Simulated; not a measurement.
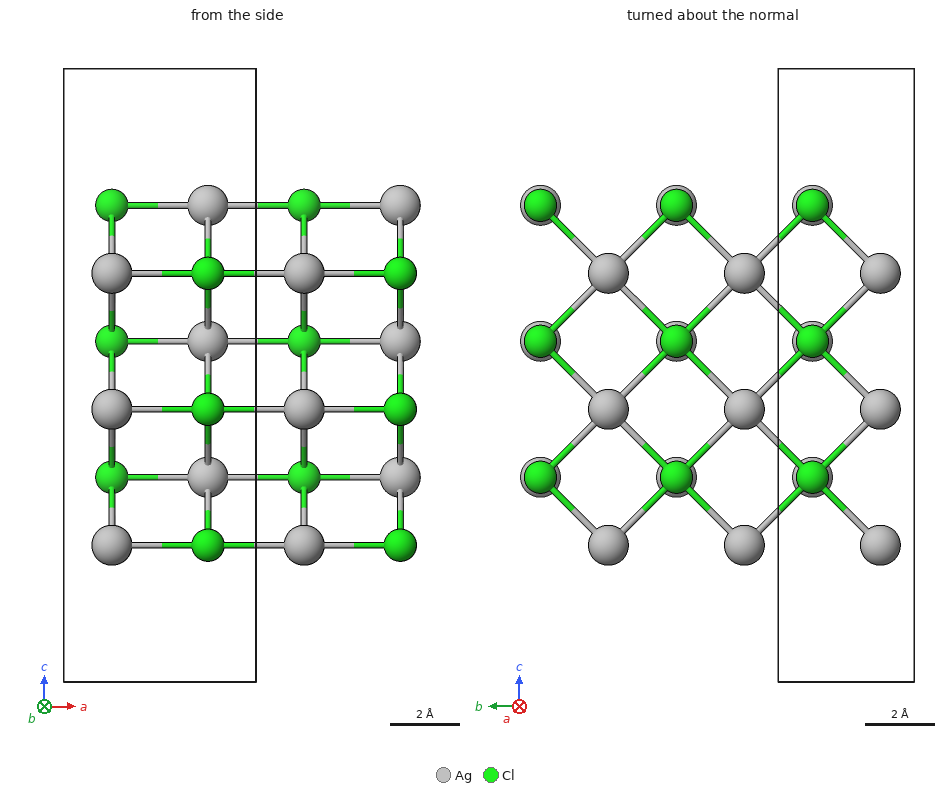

A ball-and-stick picture of a periodic slab, seen from the side and turned about the normal. The surface normal points up in side views; the box is the simulation cell. 2×3 cells are drawn in the plane, with atoms at the edges repeated.

The cell holds 6 Ag, 6 Cl.

> Name the terminations.

The top face ends in Ag and Cl, the bottom face in Ag and Cl. The two faces are alike.

> How far does the slab extend along the normal?

About 10 Å from the lowest to the highest atom, with about 8 Å of vacuum to the next image.

> Count the planes and say what each contains, starting at the top.

Six planes: AgCl / AgCl / AgCl / AgCl / AgCl / AgCl.

Its origin is a structure listed in the Materials Project. The crystal was then opened or pressed together across a cut. A calculation with the program used it as input.

Timing: the PBE single point behind this (12 atoms in its input) took 90 s (wall time) on 2 threads of Arm Neoverse V1, with a peak memory of 1.5 GiB. The host was shared, so the time is rough. The program was a development build.
